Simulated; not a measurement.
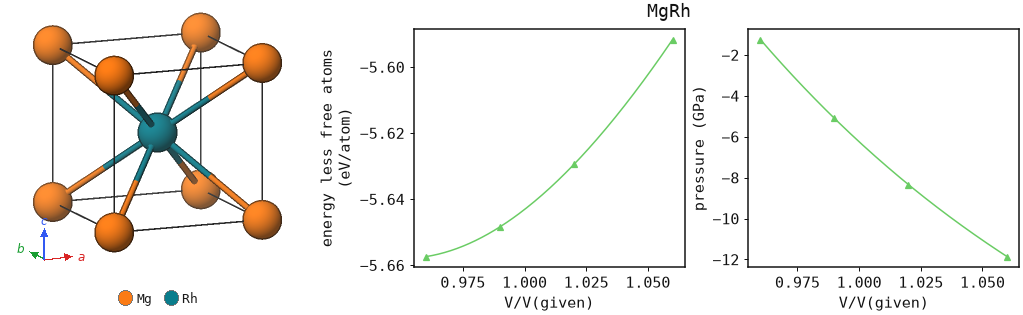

Plotted: energy less free atoms and pressure against V/V(given) for MgRh, space group Pm-3m (No. 221). The conventional cell is drawn beside the plot.

Cell as given: a = 3.099 Å, b = 3.099 Å, c = 3.099 Å, α = 90.00°, β = 90.00°, γ = 90.00°; 2 atoms.

How it was computed, with an electronic-structure code: periodic Kohn-Sham DFT of a crystal at fixed atoms, scaled to the stated factor times the given cell; pressure positive in compression, energy less spherical unpolarised free atoms. Level: LDA.

- method: all-electron LAPW
- relativity: scalar
- k mesh: 13×13×13
- occupations: Fermi–Dirac
- smearing width: 0.05 eV
- basis error target: 0.25 (meV/atom)
- nucleus: Gaussian

V(given) is 14.88 Å³/atom.

Read off the course of the energy less free atoms.

Answer. It rises from −5.6574 eV/atom at V/V(given) 0.96 to −5.5917 eV/atom at 1.06.

Read off the course of the pressure.

Answer. It falls from −1.2 GPa at V/V(given) 0.96 to −11.9 GPa at 1.06.

Limits of the calculation: the volumes run don't bracket the minimum of the energy, so any equilibrium value is extrapolated.

The computed values:

```
V/V(given)  energy less free atoms (eV/atom)  pressure (GPa)
      0.96                           -5.6574            -1.2
      0.99                           -5.6484            -5.1
      1.02                           -5.6295            -8.3
      1.06                           -5.5917           -11.9
```

Time and hardware: 4 timed runs behind this (inputs of 2 atoms) took 11 s of wall time each, on one thread of Intel Xeon 6975P-C (Granite Rapids). Launch command: `dft run input.yaml --threads 1 --pin off --max-ram 3072MiB --backend cpu --events-out ev --progress --plain --runs-dir out`. The hosts were shared, and the program was a development build.
